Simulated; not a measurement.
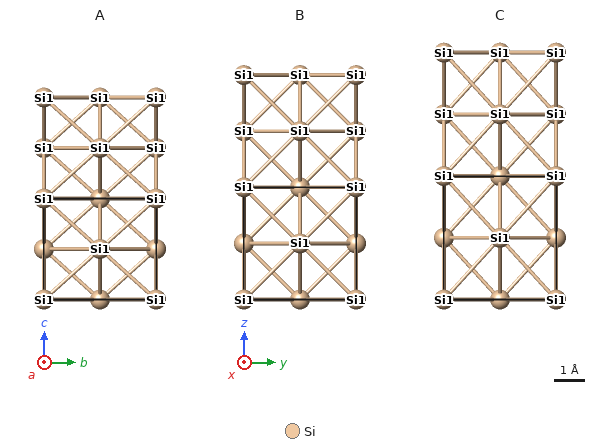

Crystalline Si (Fm-3m): the cell is strained along z alone, with the atoms kept at their fractional coordinates. x, y and z are the Cartesian axes of the input. Style: ball-and-stick. Shown: the conventional cell (4 times the calculation's cell), repeated 1 × 1 × 2 with one cell outlined, along the a axis. Lengths and directions refer to the drawn axes.

All numbers below come from DFT PBE+D3(BJ), scalar-relativistic, plane waves, PAW. (plane-wave cutoff 420 eV; k-point mesh 22 × 22 × 22; occupations gaussian; smearing width 0.15 eV; no spin polarisation). Energies (free energies at the smearing named) are counted from the cell as listed in its source, which wasn't relaxed.

Rank the frames from lowest to highest energy.

Answer. Lowest first: B (the strain 0.00, 0.0 meV/atom), A (the strain −0.10, 27.6 meV/atom), C (the strain 0.10, 41.6 meV/atom). Over the whole scan: the lowest computed point lies at the strain 0.00 (0.0 meV/atom). The end points stand at 27.6 meV/atom (−0.10) and 41.6 meV/atom (0.10). The unrelaxed reference is under a pressure of −2.1 GPa, which tilts the curve. The distortion takes the space group from Fm-3m to I4/mmm. At the strain −0.10 the cell of the drawing goes c 3.822 → 3.439 Å.

Time and hardware: 8 of the runs behind this (PBE+D3(BJ) single point) needed 1.6 to 4.2 s of wall time each (median 3.9 s), on one thread (processor not recorded). The program was a development build.
